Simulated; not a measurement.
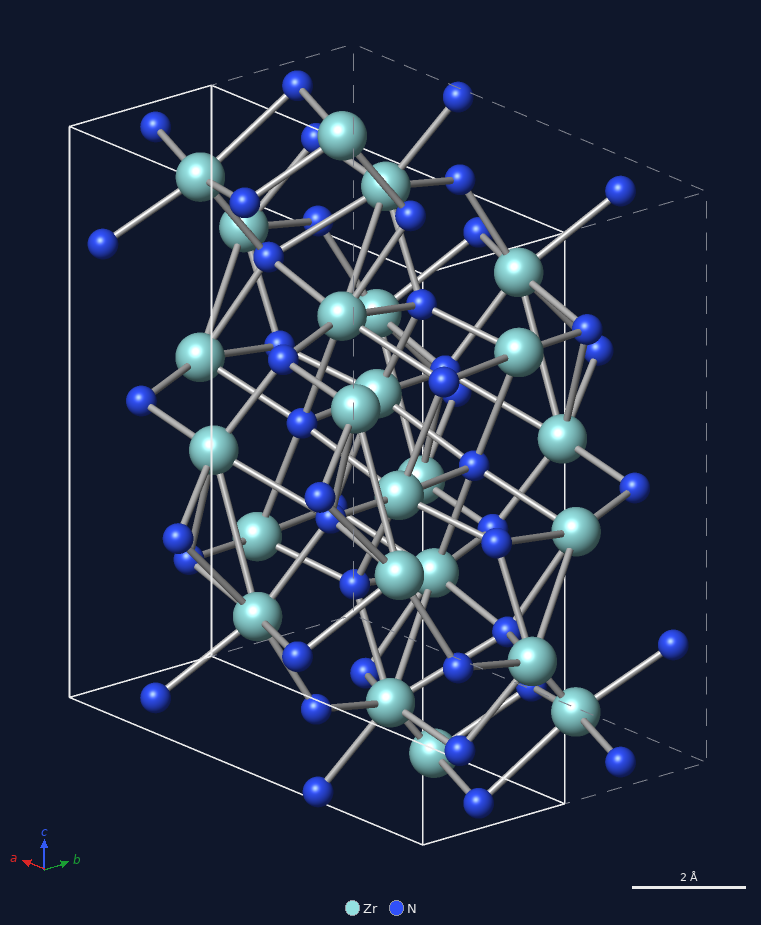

Crystal structure, ball-and-stick style, seen from a general direction. The conventional unit cell (solid box) is repeated to 1×2×1 cells.

- Composition: Zr3N4.
- The space group is Pnma (No. 62); the lattice is primitive orthorhombic.
- Cell content: 12 Zr, 16 N, that is 4 formula units.

The model was built from a structure listed in the Materials Project. The geometry is the end of a relaxation with DFT r2SCAN, scalar-relativistic, plane waves, PAW.

Timing: the r2SCAN cell relaxation behind this (28 atoms in its input) took 22 min of wall time on one thread of Arm Neoverse V2, with a peak memory of 2.3 GiB. The host was shared, and the program was a development build.
